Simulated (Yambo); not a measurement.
System: rocksalt GeSe, space group Fm-3m (No. 225), 2 atoms in the primitive cell; cubic a = 5.617 Å. Starting point: PBEsol, PseudoDojo 0.4 FR PBEsol standard, non-collinear spin, zero start, spin-orbit coupling, 4×4×4 k mesh, 1170 eV cutoff, fixed occupations (Yambo). Many-body step: G0W0 with frequency dependence of W plasmon pole, bands in the response 230, bands in the self-energy 230, cutoff of the response matrix 6 Ry and cutoff of exchange and Vxc 86 Ry.

In PBEsol the smallest gap over these k points is 0.22 eV, with direct gaps of 0.22 eV at L and 5.98 eV at Γ.

**What does G0W0 give?**

Over the k points that were corrected, the smallest gap goes from 0.22 eV in PBEsol (direct at L) to 0.05 eV in G0W0 (direct at L), a change of −0.17 eV. Counted from the valence top, the lowest empty level moves by −0.17 eV at L and −0.15 eV at Γ: a spread of 0.02 eV on a mean of −0.16 eV, so one scissor shift describes this level well. The top filled level also moves against the valence top, by −0.42 eV at Γ. Down to 2.1 eV under the top, the filled levels drop by about 0.19 eV more for each eV of depth, so the valence band is stretched by about 19 %.

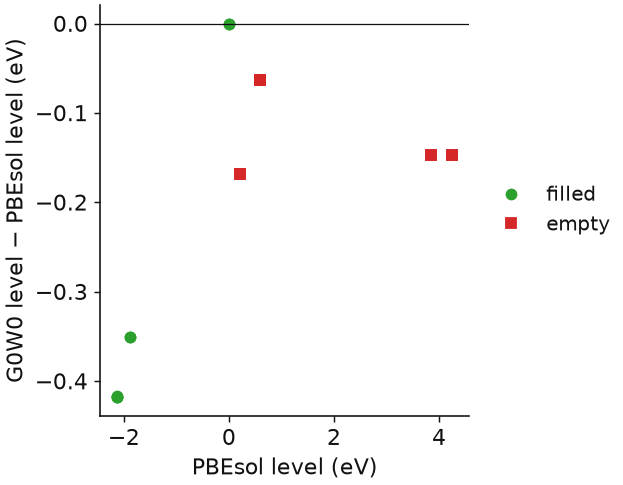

Change of each level from PBEsol to G0W0 against its PBEsol energy, both sets counted from their own valence top.

```csv
k point,PBEsol direct gap (eV),G0W0 direct gap (eV)
L,0.22,0.05
Γ,5.98,6.25
```

The k mesh is coarse (spacing up to 0.48 Å⁻¹), so the values aren't converged. The potentials hold a filled d shell without the s and p states of that shell, which can shift GW gaps by tenths of an eV, either way. The usual form of GeSe is layered orthorhombic. Bands, cutoffs and mesh are finite, so these values aren't at the basis limit.

Run time: the Yambo run behind this (2 atoms in its input) took 20 min of wall time on one thread of Arm Neoverse V1. The host was shared, so the time is rough. The ground-state run before it isn't counted.
